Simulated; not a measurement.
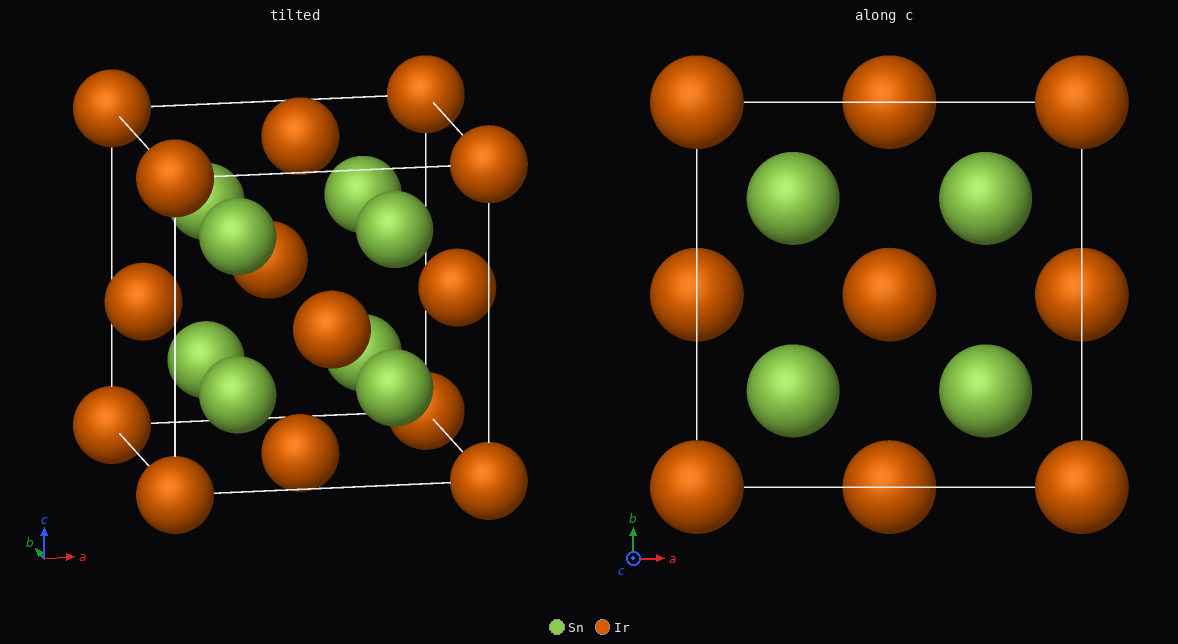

The figure gives a spheres-only picture of the atoms, viewed slightly off an axis and along the c axis. The edges of the drawn cell (a repeat of the simulation cell) are marked.

Sn₂Ir, a = 6.35 Å, b = 6.35 Å, c = 6.44 Å, α = 90.00°, β = 90.00°, γ = 90.00°.

Method used: unnamed code, DFT PBEsol, scalar-relativistic, plane waves, PAW. It ran with E_cut = 420 eV, k-points about 0.17 Å⁻¹ apart, Gaussian smearing of 0.1 eV, no spin polarisation.

Question: Is it conducting or gapped at this level?

Answer: No gap: in this calculation bands cross the Fermi level.

Question: What pressure does the calculation give for this cell?

Answer: The computed pressure is -1.9 GPa (stretched: it would shrink). The stress isn't hydrostatic: its largest component is 2.5 GPa in size.

Provenance: a structure as deposited in the Crystallography Open Database. Later steps of the study changed the cell or its atoms. A calculation with the program used it as input.

The PBEsol single point behind this (6 atoms in its input) needed 26 s of wall time on one thread (processor not recorded). The program was a development build.
